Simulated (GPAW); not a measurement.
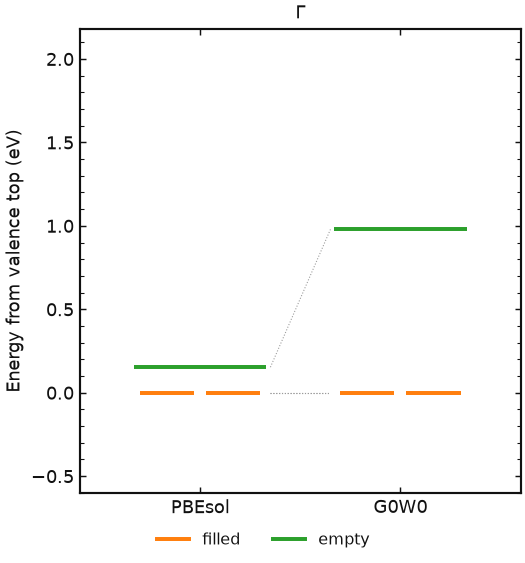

Levels at Γ in PBEsol and in G0W0, each set counted from its own valence top.

System: InGaN2, space group P3m1 (No. 156), 4 atoms in the cell; a = 3.399 Å, c = 5.552 Å (hexagonal axes). Starting point: PBEsol, PAW data sets generated in the run's folder for this functional, no spin polarisation, no spin-orbit coupling, 4×4×4 k mesh, 600 eV cutoff, Fermi-Dirac smearing of 0.001 eV (GPAW 26.7.0). Many-body step: G0W0 with response cutoff 100 eV, frequency model plasmon pole and response bands 126, extrapolated in the response cutoff.

What does G0W0 do to the gap?

Answer. Over the k points that were corrected, the smallest gap goes from 0.15 eV in PBEsol (direct at Γ) to 0.98 eV in G0W0 (direct at Γ), a change of +0.83 eV.

What are the quasiparticle weights at the band edges?

Answer. The quasiparticle weight (renormalisation factor) lies between 0.76 and 0.80 for the top filled and first empty levels.

```csv
k point,PBEsol direct gap (eV),G0W0 direct gap (eV)
Γ,0.15,0.98
```

The k mesh is coarse (spacing up to 0.53 Å⁻¹), so the values aren't converged. The quasiparticle gap is taken among the few k points that were corrected. The long-wavelength limit can be off by a per cent or two. The cell comes from a database of computed structures, and whether it is the stable form of this composition wasn't checked. The mesh is finite, so these values aren't fully converged.

The GPAW run behind this (4 atoms in its input) took 7.1 min on one thread of Arm Neoverse N1. The host was shared with other jobs.
